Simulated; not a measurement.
## Geometry relaxation, with input and output: H (part 2 of 2)

The same run, continued: H (P6₃/mmc, 4 atoms in the cell); DFT r2SCAN, scalar-relativistic, plane waves, PAW, no spin polarisation; cutoff 500 eV, 9×9×6 k-mesh, Gaussian smearing of 0.02 eV. The structure derives from a Materials Project entry.

Geometry of the input (Å; fractional positions):
```
3.8401  0.0000  0.0000
-1.9201  3.3257  0.0000
0.0000  0.0000  5.0467
H  0.3333  0.6667  0.1765
H  0.6667  0.3333  0.6765
H  0.6667  0.3333  0.8235
H  0.3333  0.6667  0.3235
```

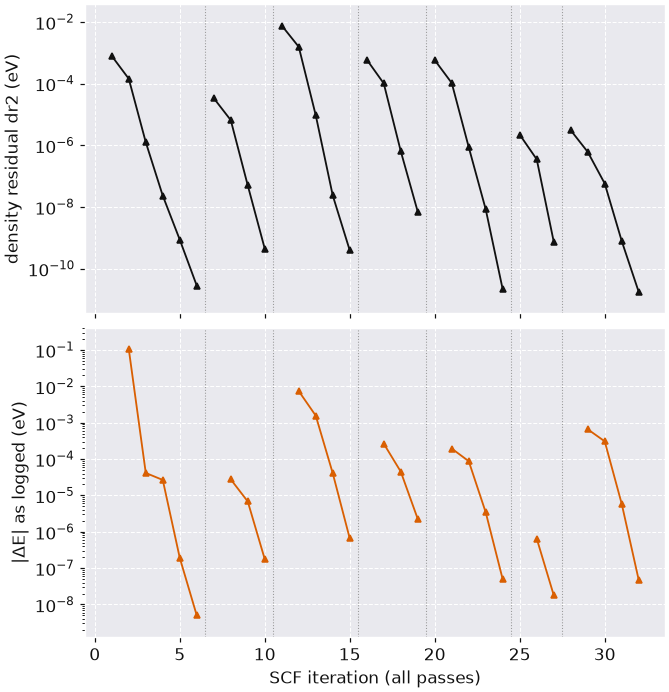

Figure 1. Convergence of the self-consistent field: density residual dr2 and size of the energy change against the SCF iteration. The dotted lines part the SCF passes of the relaxation: geometry steps, rejected trials and re-solves on a re-selected basis. The 7 passes take 3 to 6 iterations each, 32 in all.

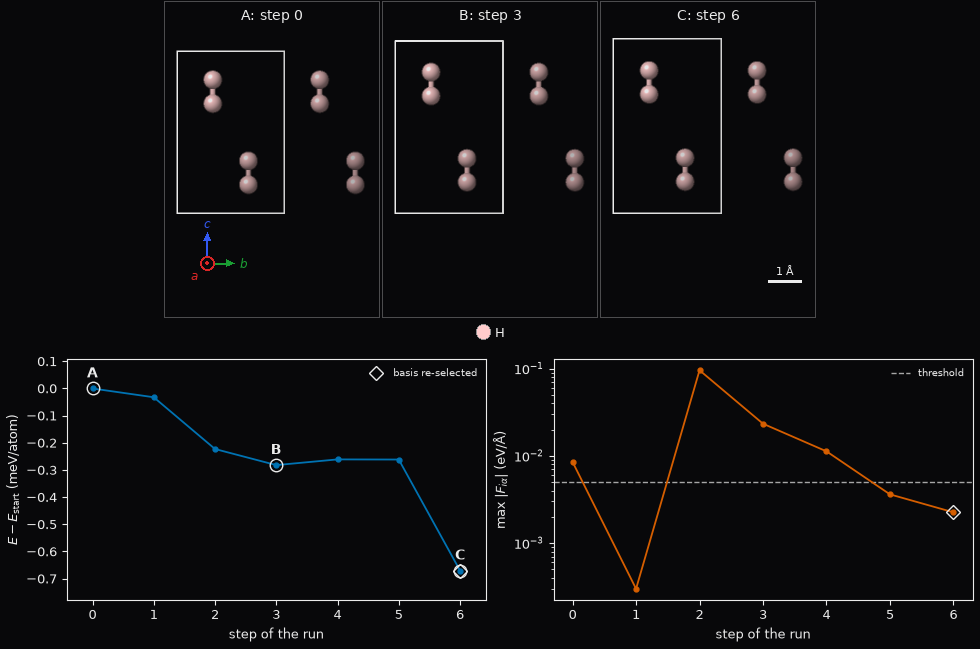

Figure 2. Frames of the relaxation (ball-and-stick view of the cell of the calculation, repeated 1 × 2 × 1, along the a axis) above the curves, on which the letters mark them (the first geometry is step 0 here and step 1 in the log).

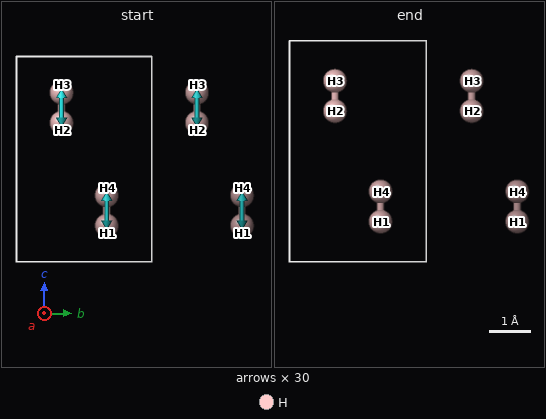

Figure 3. Before (left) and after (right) the relaxation, at one scale (ball-and-stick view of the cell of the calculation, repeated 1 × 2 × 1, along the a axis). The teal arrows give the displacements (without the part carried along by the change of the cell), magnified 30 times. The largest moves relative to the cell, 0.028 Å, are those of H1, H2, H3 and H4. Cell: a = b 3.840 → 3.877 Å (+1.0 %), c 5.047 → 5.433 Å (+7.6 %). Volume +9.7 %. The space group stays P6_3/mmc (No. 194). After 5 geometry steps the energy has fallen by 0.3 meV per atom. The largest force component goes from 0.0085 to 0.0023 eV/Å. Pressure: 0.04 GPa at the start and 0.02 GPa at the end. A last SCF at the same geometry on a re-selected plane-wave basis shifts the energy by −0.4 meV per atom. (Atoms are counted from 1 in the order of the input.)

```
basis re-selected at this cell: Δ(F+E_penalty+E_count) = -1.635e-3 eV, ΔP = +0.028 GPa vs the last step (what re-selecting the basis moved, of the pressure what is left beyond the Pulay correction that the steps carried, after the strain that the cell walked since its last selection, with what the two solves' SCF thresholds leave and, on support functions, any second-order correction that the steps lacked; it is no measure of the basis error at this ecutwfc). This SCF's stress stands 4.15e-2 GPa from its target on what of the cell is left free (relax.cell.stress_tol is 5.00e-2 GPa) and its largest allowed force component is 2.25e-3 eV/Å (relax.f_tol is 5.00e-3 eV/Å): within both
SCF converged after 5 iterations
Free energy (F): -63.771303 eV
Harris-Foulkes:  -63.771303 eV  (|F-HF|=2.51e-10)
Internal energy: -63.771303 eV  (E = F + TS)
E sigma→0 (E₀):  -63.771303 eV
Fermi energy:    -4.399532 eV
--- Per-component energies (eV) ---
  E_band       = -39.363591
  E_kinetic    = 54.136244
  E_local      = -102.346220  (includes V_loc(G=0)·N_el)
  E_nonlocal   = 6.866374
  E_hartree    = 26.133086
  E_xc         = -35.556060
  E_vxc        = -50.114499  (∫ρ·V_xc dr)
  E_paw        = -2.350100  (= ΣΔE_a)
  E_vpaw       = -3.066339  (= ΣTr[D̂ρ^β])
  E_aug_tail   = -0.001830  (compensation charges beyond the density's cutoff)
  E_vtau       = 2.896516  (kinetic-family band-sum trace: ∫τ·v_τ [+ j·A + Jᵃ·Aᵃ] dr)
  E_ewald      = -10.652798
  E_smearing   = -0.000000  (= −TS)
  E_closure    = -0.000000  (closes the sum)
  Σ components = -63.771303   (vs F -63.771303, Δ=0.00e0)
--- Forces (eV/Å), atoms counted from 1 ---
  atom   1  H      0.00000000    -0.00000000     0.00225055
  atom   2  H      0.00000000     0.00000000     0.00225055
  atom   3  H      0.00000000     0.00000000    -0.00225055
  atom   4  H     -0.00000000    -0.00000000    -0.00225055
  max |Σ_I F_I| component: 6.78e-21 eV/Å
--- Stress (GPa, compression-positive) ---
        0.009831      -0.000000       0.000000
        0.000000       0.009831       0.000000
        0.000000       0.000000       0.041529
  P = ⅓ Tr σ = 0.0204 GPa (0.204 kbar)
--- Band table (eV; the first three rows and the last of 48) ---
  k-point 0: bands = ["-10.5577", "-9.5073", "0.7044", "3.4962", "6.7478", "7.5151"]
  k-point 1: bands = ["-10.4963", "-9.5887", "0.8479", "3.2068", "6.9884", "7.7513"]
  k-point 2: bands = ["-10.3231", "-9.8015", "1.2524", "2.5596", "7.6097", "8.1686"]
  k-point 47: bands = ["-9.7250", "-9.7250", "2.0931", "2.0931", "3.6963", "3.6963"]
--- Relaxed structure (6 steps of the walk, 6 accepted, 1 SCFs on fresh bases) ---
  F+E_penalty+E_count = -63.77130339 eV   max|allowed force component| = 2.251e-3 eV/Å   (the final SCF, on the basis selected at the relaxed cell)
  cell:  # Å, volume = 70.7113 Å³
    - [3.8768372834817266, 0.0, 0.0]
    - [-1.9384186417408633, 3.3574395738338287, 0.0]
    - [0.0, 0.0, 5.432544168364866]
  atoms:
    - { symbol: H, position: [0.3333333333333334, 0.6666666666666669, 0.18173912946480272] }
    - { symbol: H, position: [0.6666666666666666, 0.3333333333333334, 0.6817391294648028] }
    - { symbol: H, position: [0.6666666666666666, 0.3333333333333334, 0.8182608705351972] }
    - { symbol: H, position: [0.3333333333333334, 0.6666666666666669, 0.31826087053519736] }
```

**Trajectory as extended XYZ (Å, eV, eV/Å), 7 frames, from step=1 to step=7**
```
4
Lattice="3.8401 0.0000 0.0000 -1.9201 3.3256 0.0000 0.0000 0.0000 5.0467" Properties=species:S:1:pos:R:3:forces:R:3 step=1 energy=-63.76862 pressure_GPa=0.04
H     0.0000    2.2171    0.8907    0.0000   0.0000   0.0085
H     1.9201    1.1085    3.4140    0.0000   0.0000   0.0085
H     1.9201    1.1085    4.1559    0.0000   0.0000  -0.0085
H     0.0000    2.2171    1.6326    0.0000   0.0000  -0.0085
4
Lattice="3.8418 0.0000 0.0000 -1.9209 3.3271 0.0000 0.0000 0.0000 5.0630" Properties=species:S:1:pos:R:3:forces:R:3 step=2 energy=-63.76875 pressure_GPa=0.05
H     0.0000    2.2181    0.8949    0.0000   0.0000   0.0003
H     1.9209    1.1090    3.4264    0.0000   0.0000   0.0003
H     1.9209    1.1090    4.1681    0.0000   0.0000  -0.0003
H     0.0000    2.2181    1.6366    0.0000   0.0000  -0.0003
4
Lattice="3.8665 0.0000 0.0000 -1.9332 3.3485 0.0000 0.0000 0.0000 5.3093" Properties=species:S:1:pos:R:3:forces:R:3 step=3 energy=-63.76951 pressure_GPa=0.12
H     0.0000    2.2323    0.9578    0.0000   0.0000  -0.0956
H     1.9332    1.1162    3.6125    0.0000   0.0000  -0.0956
H     1.9332    1.1162    4.3515    0.0000   0.0000   0.0956
H     0.0000    2.2323    1.6968    0.0000   0.0000   0.0956
4
Lattice="3.8717 0.0000 0.0000 -1.9359 3.3530 0.0000 0.0000 0.0000 5.3643" Properties=species:S:1:pos:R:3:forces:R:3 step=4 energy=-63.76975 pressure_GPa=0.03
H     0.0000    2.2354    0.9706    0.0000   0.0000  -0.0233
H     1.9359    1.1177    3.6528    0.0000   0.0000  -0.0233
H     1.9359    1.1177    4.3937    0.0000   0.0000   0.0233
H     0.0000    2.2354    1.7115    0.0000   0.0000   0.0233
4
Lattice="3.8774 0.0000 0.0000 -1.9387 3.3579 0.0000 0.0000 0.0000 5.4297" Properties=species:S:1:pos:R:3:forces:R:3 step=5 energy=-63.76967 pressure_GPa=0.01
H     0.0000    2.2386    0.9868    0.0000   0.0000  -0.0113
H     1.9387    1.1193    3.7016    0.0000   0.0000  -0.0113
H     1.9387    1.1193    4.4429    0.0000   0.0000   0.0113
H     0.0000    2.2386    1.7281    0.0000   0.0000   0.0113
4
Lattice="3.8768 0.0000 0.0000 -1.9384 3.3574 0.0000 0.0000 0.0000 5.4325" Properties=species:S:1:pos:R:3:forces:R:3 step=6 energy=-63.76967 pressure_GPa=-0.01
H     0.0000    2.2383    0.9873    0.0000   0.0000   0.0036
H     1.9384    1.1191    3.7036    0.0000   0.0000   0.0036
H     1.9384    1.1191    4.4452    0.0000   0.0000  -0.0036
H     0.0000    2.2383    1.7290    0.0000   0.0000  -0.0036
4
Lattice="3.8768 0.0000 0.0000 -1.9384 3.3574 0.0000 0.0000 0.0000 5.4325" Properties=species:S:1:pos:R:3:forces:R:3 step=7 energy=-63.77130 pressure_GPa=0.02
H     0.0000    2.2383    0.9873    0.0000   0.0000   0.0023
H     1.9384    1.1191    3.7036    0.0000   0.0000   0.0023
H     1.9384    1.1191    4.4452    0.0000   0.0000  -0.0023
H     0.0000    2.2383    1.7290    0.0000   0.0000  -0.0023
```

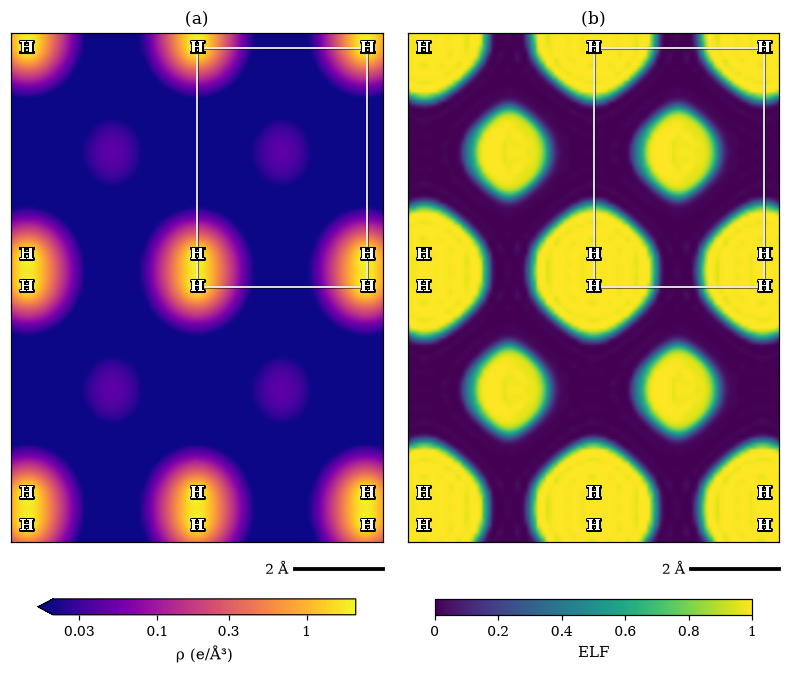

Figure 4. (a) valence pseudo-density; (b) electron localisation function on the (010) plane of the conventional cell. Atoms in the plane: H. The density dies away to nearly zero in the voids. The plotted fields are those of the smooth pseudo-waves, so they aren't physical inside the PAW spheres.

**Summary**

```json
{"quantity": "outcome", "value": "converged"}
{"quantity": "space group (tolerance 0.01 Å)", "value": "P6₃/mmc (194)"}
{"quantity": "electrons treated", "value": "4"}
{"quantity": "free energy", "value": "−63.7713 eV"}
{"quantity": "Fermi energy", "value": "−4.400 eV"}
{"quantity": "gap on the k-point mesh", "value": "10.21 eV"}
{"quantity": "pressure", "value": "0.02 GPa"}
{"quantity": "final volume", "value": "70.71 Å³"}
{"quantity": "largest force (length of the vector) at the end", "value": "0.002 eV/Å"}
{"quantity": "final cell", "value": "a = 3.877 Å, b = 3.877 Å, c = 5.433 Å, α = 90.00°, β = 90.00°, γ = 120.00°"}
{"quantity": "wall time", "value": "19 s"}
{"quantity": "peak memory", "value": "0.32 GiB"}
```

Hardware: one thread of Arm Neoverse V2. The host was shared with other jobs. The program was a development build.
